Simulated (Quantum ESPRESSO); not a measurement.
WO3: single-point calculation

The run: single-point calculation of WO3 (Pm-3m, 4 atoms in the cell). Method and program: Kohn-Sham DFT of a periodic cell, PBE, SSSP 1.3 efficiency PBE, no spin polarisation (Quantum ESPRESSO 7.5).

The structure derives from a Materials Project entry.

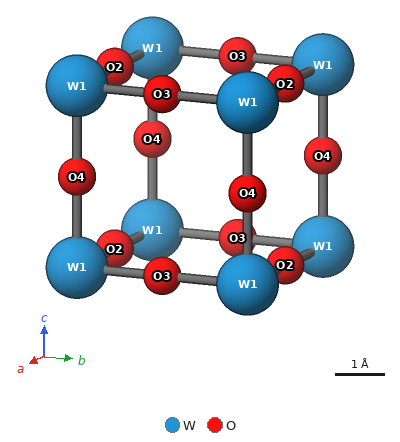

**Figure 1.** The input geometry (ball-and-stick view of the cell of the calculation, seen slightly off an axis; atoms are numbered from 1 in the order of the input). Near neighbours in the crystal (not all of them lie inside the picture): W has 6 O at 1.90 Å; O has 2 W at 1.90 Å.

**Results in brief**

```tsv
quantity	value
outcome	converged
space group (tolerance 0.01 Å)	Pm-3m (221)
electrons treated	32
free energy	−3868.5370 eV
Fermi energy	6.430 eV
gap on the k-point mesh	0.71 eV
pressure	4.98 GPa
largest force (length of the vector)	under 0.001 eV/Å
hardware	1 thread of Arm Neoverse V1, 24 GiB of memory available, shared host
wall time	43 s
peak memory	0.45 GiB
```

**Remarks**

Notes on the run: negative rho. Spin–orbit coupling is left out, which matters for W.

**Input file**
```
&CONTROL
  calculation = 'scf'
  prefix = 'pwscf'
  outdir = './tmp'
  pseudo_dir = './pseudo'
  tprnfor = .true.
  tstress = .true.
  disk_io = 'nowf'
/
&SYSTEM
  ibrav = 0
  nat = 4
  ntyp = 2
  ecutwfc = 55
  ecutrho = 440
  nbnd = 24
  occupations = 'smearing'
  smearing = 'fd'
  degauss = 0.00367493
/
&ELECTRONS
  conv_thr = 8d-10
  electron_maxstep = 120
  mixing_beta = 0.5
/
ATOMIC_SPECIES
W    183.8400 W_pbe_v1.2.uspp.F.UPF
O     15.9990 O.pbe-n-kjpaw_psl.0.1.UPF
CELL_PARAMETERS angstrom
   3.8062047500    0.0000000000    0.0000000000
   0.0000000000    3.8062047500    0.0000000000
   0.0000000000    0.0000000000    3.8062047500
ATOMIC_POSITIONS crystal
W      0.0000000000    0.0000000000    0.0000000000
O      0.5000000000    0.0000000000    0.0000000000
O      0.0000000000    0.5000000000    0.0000000000
O      0.0000000000    0.0000000000    0.5000000000
K_POINTS automatic
7 7 7 0 0 0
```

Run as:
```bash
OMP_NUM_THREADS=1 pw.x -in pw.in > pw.out
```

**Output**
```
This program is part of the open-source Quantum ESPRESSO suite
     for quantum simulation of materials; please cite
         "P. Giannozzi et al., J. Phys.:Condens. Matter 21 395502 (2009);
         "P. Giannozzi et al., J. Phys.:Condens. Matter 29 465901 (2017);
         "P. Giannozzi et al., J. Chem. Phys. 152 154105 (2020);
          URL
     in publications or presentations arising from this work. More details at

     file O.pbe-n-kjpaw_psl.0.1.UPF: wavefunction(s)  2P renormalized
     Message from routine setup:
     using ibrav=0 with symmetry is DISCOURAGED, use correct ibrav instead

     G-vector sticks info
     --------------------
     sticks:   dense  smooth     PW     G-vecs:    dense   smooth      PW
     Sum        1793     889    277                57777    20377    3287

     Using Slab Decomposition

     bravais-lattice index     =            0
     lattice parameter (alat)  =       7.1927  a.u.
     unit-cell volume          =     372.1115 (a.u.)^3
     number of atoms/cell      =            4
     number of atomic types    =            2
     number of electrons       =        32.00
     number of Kohn-Sham states=           24
     kinetic-energy cutoff     =      55.0000  Ry
     charge density cutoff     =     440.0000  Ry
     scf convergence threshold =      8.0E-10
     mixing beta               =       0.5000
     number of iterations used =            8  plain     mixing
     Exchange-correlation= SLA  PW   PBX  PBC
                           (   1   4   3   4   0   0   0)

     celldm(1)=   7.192685  celldm(2)=   0.000000  celldm(3)=   0.000000
     celldm(4)=   0.000000  celldm(5)=   0.000000  celldm(6)=   0.000000

     crystal axes: (cart. coord. in units of alat)
               a(1) = (   1.000000   0.000000   0.000000 )
               a(2) = (   0.000000   1.000000   0.000000 )
               a(3) = (   0.000000   0.000000   1.000000 )

     reciprocal axes: (cart. coord. in units 2 pi/alat)
               b(1) = (  1.000000  0.000000  0.000000 )
               b(2) = (  0.000000  1.000000  0.000000 )
               b(3) = (  0.000000  0.000000  1.000000 )

     PseudoPot. # 1 for W  read from file:
     W_pbe_v1.2.uspp.F.UPF
     Pseudo is Ultrasoft + core correction, Zval = 14.0
     Generated by new atomic code, or converted to UPF format
     Using radial grid of  923 points,  8 beta functions with:
                l(1) =   0
                l(2) =   0
                l(3) =   0
                l(4) =   1
                l(5) =   1
                l(6) =   2
                l(7) =   2
                l(8) =   3
     Q(r) pseudized with  6 coefficients,  rinner =    1.350   1.350   1.350
                                                       1.350   1.350   1.350
                                                       1.350

     PseudoPot. # 2 for O  read from file:
     O.pbe-n-kjpaw_psl.0.1.UPF
     Pseudo is Projector augmented-wave + core cor, Zval =  6.0
     Generated using "atomic" code by A. Dal Corso  v.5.0.99 svn rev. 10869
     Shape of augmentation charge: BESSEL
     Using radial grid of 1095 points,  4 beta functions with:
                l(1) =   0
                l(2) =   0
                l(3) =   1
                l(4) =   1
     Q(r) pseudized with 0 coefficients

     atomic species   valence    mass     pseudopotential
     W                14.00   183.84000     W ( 1.00)
     O                 6.00    15.99900     O ( 1.00)

     48 Sym. Ops., with inversion, found

   Cartesian axes

     site n.     atom                  positions (alat units)
         1        W      tau(   1) = (   0.0000000   0.0000000   0.0000000  )
         2        O      tau(   2) = (   0.5000000   0.0000000   0.0000000  )
         3        O      tau(   3) = (   0.0000000   0.5000000   0.0000000  )
         4        O      tau(   4) = (   0.0000000   0.0000000   0.5000000  )

     number of k points=    20  Fermi-Dirac smearing, width (Ry)=  0.0037
                       cart. coord. in units 2pi/alat
        k(    1) = (   0.0000000   0.0000000   0.0000000), wk =   0.0058309
        k(    2) = (   0.0000000   0.0000000   0.1428571), wk =   0.0349854
        k(    3) = (   0.0000000   0.0000000   0.2857143), wk =   0.0349854
        k(    4) = (   0.0000000   0.0000000   0.4285714), wk =   0.0349854
        k(    5) = (   0.0000000   0.1428571   0.1428571), wk =   0.0699708
        k(    6) = (   0.0000000   0.1428571   0.2857143), wk =   0.1399417
        k(    7) = (   0.0000000   0.1428571   0.4285714), wk =   0.1399417
        k(    8) = (   0.0000000   0.2857143   0.2857143), wk =   0.0699708
        k(    9) = (   0.0000000   0.2857143   0.4285714), wk =   0.1399417
        k(   10) = (   0.0000000   0.4285714   0.4285714), wk =   0.0699708
        k(   11) = (   0.1428571   0.1428571   0.1428571), wk =   0.0466472
        k(   12) = (   0.1428571   0.1428571   0.2857143), wk =   0.1399417
        k(   13) = (   0.1428571   0.1428571   0.4285714), wk =   0.1399417
        k(   14) = (   0.1428571   0.2857143   0.2857143), wk =   0.1399417
        k(   15) = (   0.1428571   0.2857143   0.4285714), wk =   0.2798834
        k(   16) = (   0.1428571   0.4285714   0.4285714), wk =   0.1399417
        k(   17) = (   0.2857143   0.2857143   0.2857143), wk =   0.0466472
        k(   18) = (   0.2857143   0.2857143   0.4285714), wk =   0.1399417
        k(   19) = (   0.2857143   0.4285714   0.4285714), wk =   0.1399417
        k(   20) = (   0.4285714   0.4285714   0.4285714), wk =   0.0466472

     Dense  grid:    57777 G-vectors     FFT dimensions: (  50,  50,  50)

     Smooth grid:    20377 G-vectors     FFT dimensions: (  36,  36,  36)

     Initial potential from superposition of free atoms

     starting charge      31.8997, renormalised to      32.0000

     negative rho (up, down):  6.530E-02 0.000E+00
     Starting wfcs are   25 randomized atomic wfcs

     Self-consistent Calculation

     iteration #  1     ecut=    55.00 Ry     beta= 0.50
     Davidson diagonalization with overlap
     ethr =  1.00E-02,  avg # of iterations =  4.8

     negative rho (up, down):  6.518E-02 0.000E+00

     total energy              =    -283.60484463 Ry
     estimated scf accuracy    <       1.78513959 Ry

     iteration #  2     ecut=    55.00 Ry     beta= 0.50
     Davidson diagonalization with overlap
     ethr =  5.58E-03,  avg # of iterations =  2.0

     negative rho (up, down):  6.770E-02 0.000E+00

     total energy              =    -283.87022764 Ry
     estimated scf accuracy    <       2.27319481 Ry

     iteration #  3     ecut=    55.00 Ry     beta= 0.50
     Davidson diagonalization with overlap
     ethr =  5.58E-03,  avg # of iterations =  1.4

     negative rho (up, down):  6.782E-02 0.000E+00

     total energy              =    -284.32914996 Ry
     estimated scf accuracy    <       0.07607769 Ry

     iteration #  4     ecut=    55.00 Ry     beta= 0.50
     Davidson diagonalization with overlap
     ethr =  2.38E-04,  avg # of iterations =  2.2

     negative rho (up, down):  6.821E-02 0.000E+00

     total energy              =    -284.32751975 Ry
     estimated scf accuracy    <       0.01687126 Ry

     iteration #  5     ecut=    55.00 Ry     beta= 0.50
     Davidson diagonalization with overlap
     ethr =  5.27E-05,  avg # of iterations =  2.2

     negative rho (up, down):  6.831E-02 0.000E+00

     total energy              =    -284.33212801 Ry
     estimated scf accuracy    <       0.00541028 Ry

     iteration #  6     ecut=    55.00 Ry     beta= 0.50
     Davidson diagonalization with overlap
     ethr =  1.69E-05,  avg # of iterations =  1.8

     negative rho (up, down):  6.841E-02 0.000E+00

     total energy              =    -284.33199384 Ry
     estimated scf accuracy    <       0.00090615 Ry

     iteration #  7     ecut=    55.00 Ry     beta= 0.50
     Davidson diagonalization with overlap
     ethr =  2.83E-06,  avg # of iterations =  3.0

     negative rho (up, down):  6.840E-02 0.000E+00

     total energy              =    -284.33222893 Ry
     estimated scf accuracy    <       0.00004996 Ry

     iteration #  8     ecut=    55.00 Ry     beta= 0.50
     Davidson diagonalization with overlap
     ethr =  1.56E-07,  avg # of iterations =  1.8

     negative rho (up, down):  6.845E-02 0.000E+00

     total energy              =    -284.33222531 Ry
     estimated scf accuracy    <       0.00001945 Ry

     iteration #  9     ecut=    55.00 Ry     beta= 0.50
     Davidson diagonalization with overlap
     ethr =  6.08E-08,  avg # of iterations =  1.0

     negative rho (up, down):  6.846E-02 0.000E+00

     total energy              =    -284.33222586 Ry
     estimated scf accuracy    <       0.00000217 Ry

     iteration # 10     ecut=    55.00 Ry     beta= 0.50
     Davidson diagonalization with overlap
     ethr =  6.79E-09,  avg # of iterations =  2.4

     negative rho (up, down):  6.844E-02 0.000E+00

     total energy              =    -284.33222647 Ry
     estimated scf accuracy    <       0.00000007 Ry

     iteration # 11     ecut=    55.00 Ry     beta= 0.50
     Davidson diagonalization with overlap
     ethr =  2.07E-10,  avg # of iterations =  3.7

     negative rho (up, down):  6.844E-02 0.000E+00

     total energy              =    -284.33222650 Ry
     estimated scf accuracy    <          2.4E-09 Ry

     iteration # 12     ecut=    55.00 Ry     beta= 0.50
     Davidson diagonalization with overlap
     ethr =  7.39E-12,  avg # of iterations =  3.0

     negative rho (up, down):  6.844E-02 0.000E+00

     total energy              =    -284.33222650 Ry
     estimated scf accuracy    <          5.1E-09 Ry

     iteration # 13     ecut=    55.00 Ry     beta= 0.50
     Davidson diagonalization with overlap
     ethr =  7.39E-12,  avg # of iterations =  2.0

     negative rho (up, down):  6.844E-02 0.000E+00

     End of self-consistent calculation

          k = 0.0000 0.0000 0.0000 (  2553 PWs)   bands (ev):

   -68.6922 -32.8979 -32.8979 -32.8979 -12.3398 -11.5500 -11.5500   3.0100
     3.0100   3.0100   4.9333   4.9333   4.9333   5.0718   5.0718   5.0718
     6.7520   6.7520   6.7520  11.7359  11.7359  12.9168  20.4727  20.5258

          k = 0.0000 0.0000 0.1429 (  2569 PWs)   bands (ev):

   -68.6921 -32.9124 -32.8972 -32.8972 -12.2461 -11.5460 -11.3999   2.3397
     2.9760   2.9760   4.3428   4.3428   4.4938   4.8765   5.0303   5.0303
     6.7623   7.6654   7.6654  11.7384  12.6796  13.3333  19.8225  20.7865

          k = 0.0000 0.0000 0.2857 (  2553 PWs)   bands (ev):

   -68.6919 -32.9448 -32.8957 -32.8957 -12.1155 -11.5370 -10.9200   0.6440
     2.8242   2.8242   3.6794   3.6794   3.9401   4.7522   5.0362   5.0362
     6.7855   9.0834   9.0834  11.7439  13.7367  14.7033  18.6264  21.6817

          k = 0.0000 0.0000 0.4286 (  2569 PWs)   bands (ev):

   -68.6917 -32.9705 -32.8945 -32.8945 -12.0580 -11.5297 -10.3993  -0.7028
     2.6035   2.6035   3.4526   3.4526   3.6931   4.6553   5.0429   5.0429
     6.8043  10.0809  10.0809  11.7483  14.5328  15.6572  17.5891  22.3742

          k = 0.0000 0.1429 0.1429 (  2574 PWs)   bands (ev):

   -68.6920 -32.9118 -32.9116 -32.8966 -12.1403 -11.4566 -11.3469   2.3140
     2.3278   2.9508   3.5428   4.1515   4.5841   4.5903   4.6893   5.0491
     7.6036   7.7377   8.1795  12.2069  13.2883  13.6306  19.9732  20.1499

          k = 0.0000 0.1429 0.2857 (  2563 PWs)   bands (ev):

   -68.6918 -32.9441 -32.9102 -32.8951 -11.9991 -11.4123 -10.9113   0.6469
     2.2015   2.8017   2.8240   3.5778   4.2294   4.4907   4.6812   5.0682
     7.6823   9.0903   9.3280  12.3628  14.2564  14.9776  18.8116  20.7040

          k = 0.0000 0.1429 0.4286 (  2569 PWs)   bands (ev):

   -68.6916 -32.9698 -32.9090 -32.8939 -11.9418 -11.4012 -10.3926  -0.7004
     1.9662   2.6065   2.6137   3.3565   4.0222   4.4868   4.6976   5.0091
     7.6980  10.0851  10.2553  12.3938  15.0924  15.8495  17.7893  21.4311

          k = 0.0000 0.2857 0.2857 (  2588 PWs)   bands (ev):

   -68.6915 -32.9426 -32.9424 -32.8936 -11.8635 -10.9976 -10.8369   0.5162
     0.8383   1.6967   2.7899   3.2081   4.1026   4.3223   4.3644   5.5004
     9.0250   9.1688  10.0563  12.8440  15.2320  16.1304  19.2141  19.4338

          k = 0.0000 0.2857 0.4286 (  2565 PWs)   bands (ev):

   -68.6914 -32.9682 -32.9412 -32.8924 -11.8167 -10.9128 -10.3773  -0.7015
     0.7407   1.2038   2.6363   3.0076   4.0259   4.1721   4.3798   5.6637
     9.1043  10.0946  10.7961  12.9845  16.0424  16.9727  18.2747  19.9294

          k = 0.0000 0.4286 0.4286 (  2562 PWs)   bands (ev):

   -68.6912 -32.9669 -32.9669 -32.8912 -11.7762 -10.3817 -10.3535  -0.8374
    -0.4969   0.7520   2.6439   2.6888   3.9089   4.2169   4.2195   6.0085
    10.0877  10.1143  11.4026  13.1715  16.6079  18.2639  18.7018  18.7143

          k = 0.1429 0.1429 0.1429 (  2578 PWs)   bands (ev):

   -68.6919 -32.9112 -32.9110 -32.9110 -12.0098 -11.3425 -11.3425   2.3041
     2.3041   2.3103   3.4822   3.4822   3.6698   4.8618   4.8618   5.1339
     8.0493   8.2507   8.2507  13.2889  13.2889  13.9206  20.2143  20.3519

          k = 0.1429 0.1429 0.2857 (  2566 PWs)   bands (ev):

   -68.6917 -32.9434 -32.9096 -32.9095 -11.8368 -11.3328 -10.9030   0.6500
     2.1690   2.2382   2.7772   2.7945   3.5913   4.6988   4.9344   5.1843
     8.1859   9.2910   9.3835  13.2881  14.5369  15.1563  18.9687  20.6817

          k = 0.1429 0.1429 0.4286 (  2561 PWs)   bands (ev):

   -68.6915 -32.9691 -32.9084 -32.9082 -11.7730 -11.3249 -10.3860  -0.6979
     1.9089   2.0658   2.5470   2.6014   3.6048   4.5441   4.9573   5.1461
     8.2068  10.2193  10.3012  13.2830  15.4042  16.0008  17.9675  20.8998

          k = 0.1429 0.2857 0.2857 (  2570 PWs)   bands (ev):

   -68.6914 -32.9419 -32.9417 -32.9080 -11.6370 -10.9778 -10.8317   0.5227
     0.8356   1.7034   2.1966   2.5583   3.0159   4.8964   4.9086   5.5168
     9.2457   9.4286  10.0721  14.0263  15.3775  16.1306  19.2548  19.4151

          k = 0.1429 0.2857 0.4286 (  2563 PWs)   bands (ev):

   -68.6912 -32.9675 -32.9406 -32.9068 -11.5815 -10.9016 -10.3708  -0.6990
     0.7404   1.2179   2.0285   2.3723   2.9581   4.8107   4.9406   5.6736
     9.3491  10.2653  10.8074  14.1636  16.0491  17.0153  18.3937  19.6364

          k = 0.1429 0.4286 0.4286 (  2547 PWs)   bands (ev):

   -68.6911 -32.9662 -32.9661 -32.9056 -11.5347 -10.3752 -10.3472  -0.8343
    -0.4970   0.7698   2.0392   2.0769   2.8354   4.8583   4.8583   6.0111
    10.2594  10.2933  11.4084  14.3886  16.3779  18.2889  18.6933  18.8600

          k = 0.2857 0.2857 0.2857 (  2548 PWs)   bands (ev):

   -68.6912 -32.9405 -32.9401 -32.9401 -11.1772 -10.8199 -10.8199   0.5418
     0.5418   1.0343   1.7357   1.7683   1.7683   5.3724   5.3724   5.6157
     9.8984  10.1586  10.1586  15.6957  16.1268  16.1268  18.8025  19.9574

          k = 0.2857 0.2857 0.4286 (  2556 PWs)   bands (ev):

   -68.6910 -32.9659 -32.9391 -32.9389 -11.0541 -10.8103 -10.3561  -0.6991
     0.5676   0.9710   1.2218   1.3135   1.7794   5.4539   5.5197   5.7540
    10.0755  10.7392  10.8884  15.9764  16.1170  17.3227  18.6302  19.3660

          k = 0.2857 0.4286 0.4286 (  2557 PWs)   bands (ev):

   -68.6908 -32.9646 -32.9645 -32.9378 -10.9271 -10.3601 -10.3330  -0.8269
    -0.5180   0.8075   0.8519   1.2945   1.2964   5.6314   5.6406   6.0173
    10.7965  10.8376  11.4216  15.8427  16.6801  18.3151  18.8981  19.3177

          k = 0.4286 0.4286 0.4286 (  2527 PWs)   bands (ev):

   -68.6906 -32.9633 -32.9633 -32.9633 -10.3731 -10.3215 -10.3215  -0.8205
    -0.8205  -0.2493   0.8306   0.8524   0.8524   6.0012   6.0012   6.0385
    11.3898  11.4429  11.4429  15.4408  18.3232  18.3232  19.3420  19.9676

     the Fermi energy is     6.4298 ev

!    total energy              =    -284.33222650 Ry
     estimated scf accuracy    <          3.3E-11 Ry
     smearing contrib. (-TS)   =      -0.00000762 Ry
     internal energy E=F+TS    =    -284.33221888 Ry

     The total energy is F=E-TS. E is the sum of the following terms:
     one-electron contribution =    -121.72364253 Ry
     hartree contribution      =      73.47193557 Ry
     xc contribution           =     -63.40520216 Ry
     ewald contribution        =    -144.13435746 Ry
     one-center paw contrib.   =     -28.54095231 Ry

     convergence has been achieved in  13 iterations

     negative rho (up, down):  6.844E-02 0.000E+00

     Forces acting on atoms (cartesian axes, Ry/au):

     atom    1 type  1   force =     0.00000000    0.00000000    0.00000000
     atom    2 type  2   force =     0.00000000    0.00000000    0.00000000
     atom    3 type  2   force =     0.00000000    0.00000000    0.00000000
     atom    4 type  2   force =     0.00000000    0.00000000    0.00000000

     Total force =     0.000000     Total SCF correction =     0.000000

     Computing stress (Cartesian axis) and pressure

     negative rho (up, down):  6.844E-02 0.000E+00
          total   stress  (Ry/bohr**3)                   (kbar)     P=       49.83
   0.00033871   0.00000000   0.00000000           49.83        0.00        0.00
   0.00000000   0.00033871   0.00000000            0.00       49.83        0.00
   0.00000000   0.00000000   0.00033871            0.00        0.00       49.83

=------------------------------------------------------------------------------=
   JOB DONE.
=------------------------------------------------------------------------------=
```

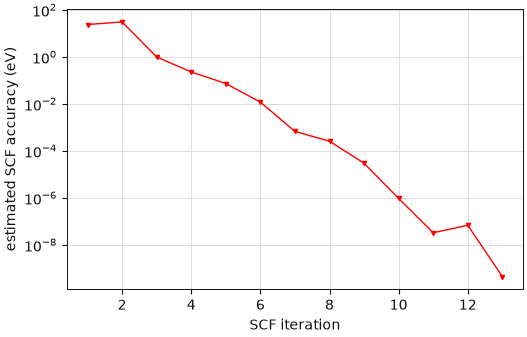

**Figure 2.** Convergence of the self-consistent field: estimated SCF accuracy against the iteration. The field takes 13 iterations in all.
